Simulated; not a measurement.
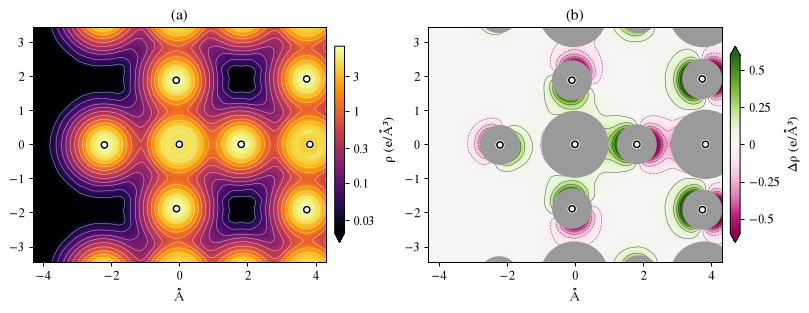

A point defect in Ta2O5, in a 56-site supercell (relaxed): (a) valence pseudo-density and (b) its difference from the perfect crystal, on a plane through the defect site (centre) and two of its neighbours; periodic copies of the defect may show near the edges. Circles mark nuclei; grey discs cover the cores in (b).

Host space group P2/m; k mesh 2×1×1, Gaussian smearing of 0.05 eV; spin-polarised. The host cell comes from a database of computed structures, not from a measurement. Periodic copies of the defect are only 7.9 Å apart, so its states may overlap. The defect started at one place with small seeded moments; other sites and spin states weren't tried.

Method: DFT PBE, scalar-relativistic, plane waves, PAW.

> Which defect is it: W on a tantalum site, interstitial H or an oxygen vacancy?

W on a tantalum site: the site holds an atom whose density differs from that of its host twins. Counted by group (filled d shells left out), the cell holds 1 valence electron more than the perfect one, and no moment. The electron count is odd, yet no moment remains: both spins share partly filled bands (by smearing, or filled at some k-points only), which isn't shown to be the ground state.

Time and hardware: 3 timed runs behind this (inputs of 56 atoms) took 9.4 s to 2.8 min of wall time each, on 8 threads of Arm Neoverse N1. Launch command: `dft run input.yaml --threads 8 --pin off --max-ram 16384MiB --backend cpu --events-out ev --progress --plain --runs-dir out`. The machines were shared, so the times are rough. The program was a development build.
